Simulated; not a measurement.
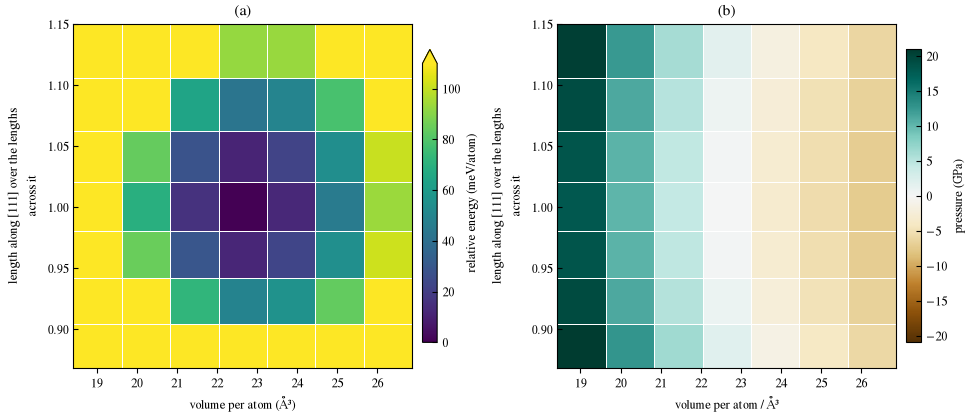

GaAs (F-43m, No. 216; 2 atoms in the cell). 
- The energy is mapped over volume and the cell's shape.
- The first coordinate is: volume per atom; the second: length along [111] over the lengths across it, relative to the cubic cell.
- Nothing is relaxed (fractional coordinates fixed).
- The grid has 7 × 7 points.
- Points are written as (first, second).
- Energies: meV/atom, counted from the lowest grid point.
- The band gap closes in part of the range.
- Theory: DFT PBEsol, scalar-relativistic, plane waves, PAW. Settings: cutoff 420 eV, k-mesh 12×12×12, gaussian smearing 0.05 eV, no spin polarisation.

Panel (a) is the energy and panel (b) the computed pressure on the same grid.

Drawn: one coloured cell a grid point, one colour for all values above the top of the scale.

### How does the pressure vary over the map, and what is it at the lowest grid point?

It runs from −7.2 GPa at (26.27 Å³, 1.000) to 20.9 GPa at (19.02 Å³, 0.886). At the lowest grid point, (22.65 Å³, 1.000), it is 0.0 GPa. The pressure is minus the slope of the energy with volume, so it vanishes at the true minimum, which need not be a grid point.

PAW datasets: the set soft_1.

Cost: the run behind this (2 atoms in its input) took 7.8 min on one thread of AMD EPYC 7R43 (Zen 3). Command: `dft run input.yaml --threads 1 --pin off --max-ram 2048MiB --backend cpu --events-out ev --progress --plain --runs-dir out`. The host was shared with other jobs. The program was a development build.
